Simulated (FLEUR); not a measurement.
## Cr: 7 runs along one coordinate

System: Cr (Cmcm, 2 atoms in the cell).
Method: Kohn-Sham DFT of a periodic cell, PBEsol, all-electron, spin-polarised (FLEUR MaX-R8.1 (later development tree)).

The 7 runs differ only in the geometry, by an even scaling of the cell at fixed fractional positions. The structure derives from a Materials Project entry.

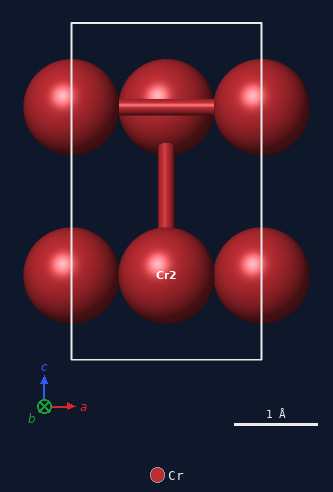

Figure 1. The structure of run 4 (ball-and-stick view of the cell 2 times as large as that of the calculation, set on its symmetry axes, along the b axis; atoms are numbered from 1 in the order of the input). An atom can appear more than once, as a periodic image.

### Input of run 4
```
<?xml version="1.0" encoding="UTF-8" standalone="no"?>
<fleurInput fleurInputVersion="0.39">
   <comment>
      Cr                                                                                                  
   </comment>
   <calculationSetup>
      <cutoffs Kmax="5.03" Gmax="15.6" GmaxXC="15.6" numbands="0"/>
      <scfLoop itmax="60" minDistance="0.00001" maxIterBroyd="15" imix="Anderson" alpha="0.05" precondParam="0.0" spinf="2.0" sdNocoIR="T"/>
      <coreElectrons ctail="T" frcor="F" kcrel="0" coretail_lmax="0"/>
      <xcFunctional name="PBEs" relativisticCorrections="F"/>
      <magnetism jspins="2"/>
      <soc l_soc="F" theta="0.0" phi="0.0" spav="F"/>
      <expertModes spex="0" secvar="F"/>
      <geometryOptimization l_f="T" forcealpha="1.0" forcemix="BFGS" epsdisp="0.0005" epsforce="0.0002"/>
      <ldaU l_linMix="F" mixParam="0.05" spinf="1.0"/>
   </calculationSetup>
   <cell>
      <bzIntegration valenceElectrons="28.0" mode="hist" fermiSmearingEnergy="0.00183747">
         <kPointListSelection listName="default-1"/>
         <!-- k-points included here -->
         <xi:include xmlns:xi="http://www.w3.org/2001/XInclude" href="kpts.xml"> </xi:include>
      </bzIntegration>
      <!-- symmetry operations included here -->
      <xi:include xmlns:xi="http://www.w3.org/2001/XInclude" href="sym.xml"> </xi:include>
      <bulkLattice scale="1.0">
         <bravaisMatrix>
            <row-1>    2.1676113055341228    -4.6620018193084496     0.0000000000000000</row-1>
            <row-2>    2.1676113055341228     4.6620018193084496     0.0000000000000000</row-2>
            <row-3>    0.0000000000000000     0.0000000000000000     7.6804341838703571</row-3>
         </bravaisMatrix>
      </bulkLattice>
   </cell>
   <atomSpecies>
      <species name="Chromium (3.000" element="Cr" atomicNumber="24">
         <mtSphere radius="1.95" gridPoints="665" logIncrement="0.018"/>
         <atomicCutoffs lmax="8" lnonsphr="8"/>
         <electronConfig flipSpins="F">
            <coreConfig>(1s1/2) (2s1/2) (2p1/2) (2p3/2)</coreConfig>
            <valenceConfig>(3s1/2) (3p1/2) (3p3/2) (4s1/2) (3d3/2) (3d5/2)</valenceConfig>
            <stateOccupation state="(4s1/2)" spinUp="0.5" spinDown="0.5"/>
            <stateOccupation state="(3d3/2)" spinUp="1.0" spinDown="1.0"/>
            <stateOccupation state="(3d5/2)" spinUp="3.0" spinDown="0.0"/>
         </electronConfig>
         <energyParameters s="4" p="4" d="3" f="4"/>
         <lo type="SCLO" l="0" n="3" eDeriv="0"/>
         <lo type="SCLO" l="1" n="3" eDeriv="0"/>
         <lo type="SCLO" l="1" n="3" eDeriv="1"/>
         <lo type="SCLO" l="2" n="3" eDeriv="2"/>
         <lo type="SCLO" l="3" n="4" eDeriv="2"/>
      </species>
   </atomSpecies>
   <atomGroups>
      <atomGroup species="Chromium (3.000">
         <relPos label="                   1">-.1294674200 .1294674200 -1.000/4.000</relPos>
         <relPos label="                   2">.1294674200 -.1294674200 1.000/4.000</relPos>
         <force calculate="T" relaxXYZ="TTT"/>
      </atomGroup>
   </atomGroups>
   <output dos="F" band="F" slice="F">
      <checks vchk="F" cdinf="F"/>
      <bandDOS minEnergy="-.5*Htr" maxEnergy="0.5*Htr" sigma="0.015" storeEVData="T"/>
      <vacuumDOS vacdos="F" integ="F" star="F" nstars="0" locx1="0.0" locy1="0.0" locx2="0.0" locy2="0.0" nstm="0" tworkf="0.0"/>
      <unfoldingBand unfoldBand="F" supercellX="1" supercellY="1" supercellZ="1"/>
      <plotting iplot="0" polar="F">
         <plot TwoD="T" vec1="  1.0  0.0  0.0" vec2="  0.0  1.0  0.0" vec3="  0.0  0.0  1.0" zero="  0.0  0.0  0.0" file="plot"/>
      </plotting>
      <chargeDensitySlicing numkpt="0" minEigenval="0.0" maxEigenval="0.0" nnne="0" pallst="F"/>
      <specialOutput eonly="F"/>
      <moessbauerParams electricFieldGradient="T" isomerShift="T" coreHyperfine="T" valenceHyperfine="T"/>
      <magneticCircularDichroism mcd="F" energyLo="-10.0" energyUp="0.0"/>
   </output>
  <!-- We include the file relax.xml here to enable relaxations (see documentation) -->
  <xi:include xmlns:xi="http://www.w3.org/2001/XInclude" href="relax.xml"> <xi:fallback/> </xi:include>
</fleurInput>
```

Command:
```bash
inpgen -f crystal.txt -profile fastHighL; fleur_MPI
```

Run 3 has the same physical settings and fractional positions; its lattice vectors (Å) are:
```
   1.139352   -2.450467    0.000000
   1.139352    2.450467    0.000000
   0.000000    0.000000    4.037033
```

### Results, with one run withheld

| run | volume per atom (Å³) | free energy per atom, from the lowest run given (meV) |
| --- | --- | --- |
| 1 | 10.811 | 28.18 |
| 2 | 11.041 | 10.13 |
| 3 | 11.271 | ? |
| 4 | 11.501 | 0.00 |
| 5 | 11.731 | 6.22 |
| 6 | 11.961 | 18.97 |
| 7 | 12.191 | 37.63 |

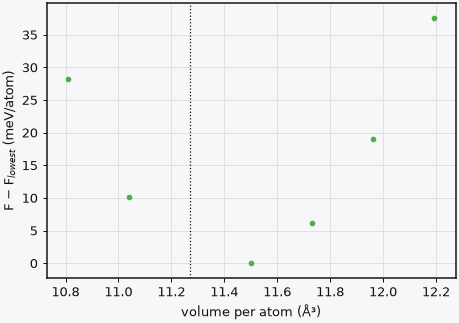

Figure 2. Free energy per atom of the runs given; the dotted line marks run 3.

What should run 3 give?

A cubic polynomial in V^(−2/3) (the Birch–Murnaghan form), fitted to the 6 runs given, misses them by at most 0.01 meV per atom. With x = V^(−2/3) − 0.19603 Å⁻², it reads F = 0.27172 − 1290.1 x + 5.3592e+05 x² + 2.541e+05 x³ (meV per atom). At run 3 it gives 1.04 meV per atom, and the run itself gives 1.06. The fit has its minimum at 11.416 Å³ per atom, where V d²F/dV² gives 261 GPa. Cell shape and fractional positions are held, so this is the stiffness under even scaling; the relaxed bulk modulus wasn't computed.

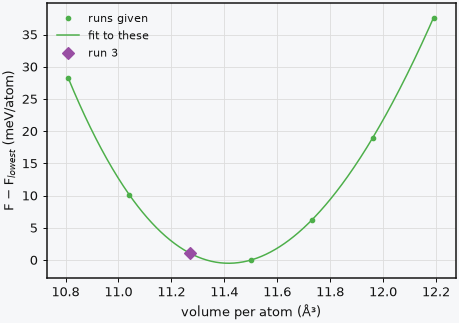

Figure 3. The fit and the withheld run.

### Output (run 3)
```
Welcome to FLEUR        (www.flapw.de)
      MaX-Release 8.1          (www.max-centre.eu)

 ========== k-point set info ==========
 Selected k-point list: default-1
 k-point list type: mesh
 13 x 13 x 7
 Number of k points: 196

 ------------Calculation Setup---------------------------
 Number of MPI-tasks      :            1
 Number of PE/node        :            1
 Number of OMP-threads    :            1
 Most efficient MPI parallelization for:
           1           2           4           7          14          28          49          98         196
 Additional eigenvalue parallelization possible
 Number of basis functions:          408
 Approximate size of matrices (H+S) per k-point:         0.002 GB
 --------------------------------------------------------

 Iteration:     1   Distance:      47.09033947 me/bohr^3

 Iteration:     2   Distance:      44.34263102 me/bohr^3

 Iteration:     3   Distance:      22.11695407 me/bohr^3

 Iteration:     4   Distance:      21.69093776 me/bohr^3

 Iteration:     5   Distance:      24.41484309 me/bohr^3

 Iteration:     6   Distance:      22.00028339 me/bohr^3

 Iteration:     7   Distance:       5.20667195 me/bohr^3

 Iteration:     8   Distance:       3.26051520 me/bohr^3

 Iteration:     9   Distance:       1.28417805 me/bohr^3

 Iteration:    10   Distance:       0.75719602 me/bohr^3

 Iteration:    11   Distance:       1.36329692 me/bohr^3

 Iteration:    12   Distance:       0.18813111 me/bohr^3

 Iteration:    13   Distance:       0.16382608 me/bohr^3

 Iteration:    14   Distance:       0.12425449 me/bohr^3

 Iteration:    15   Distance:       0.06833206 me/bohr^3

 Iteration:    16   Distance:       0.06645762 me/bohr^3

 Iteration:    17   Distance:       0.04967417 me/bohr^3

 Iteration:    18   Distance:       0.01694562 me/bohr^3

 Iteration:    19   Distance:       0.00771880 me/bohr^3

 Iteration:    20   Distance:       0.01004973 me/bohr^3

 Iteration:    21   Distance:       0.00489685 me/bohr^3

 Iteration:    22   Distance:       0.00191031 me/bohr^3

 Iteration:    23   Distance:       0.00093318 me/bohr^3

 Iteration:    24   Distance:       0.00030246 me/bohr^3

 Iteration:    25   Distance:       0.00042102 me/bohr^3

 Iteration:    26   Distance:       0.00011001 me/bohr^3

 Iteration:    27   Distance:       0.00001487 me/bohr^3

 Iteration:    28   Distance:       0.00001629 me/bohr^3

 Iteration:    29   Distance:       0.00000802 me/bohr^3

 ********************************************************************
 Run finished successfully
 Stop message:
   all done
 ********************************************************************
```

Wall-clock times with 2 atoms in the input: PBEsol equation of state (6 runs), 5.8 to 8.3 min each; PBEsol single point, 11 min. They ran on one thread of Arm Neoverse V2. Each time covers all that its run computed. The hosts were shared with other jobs.
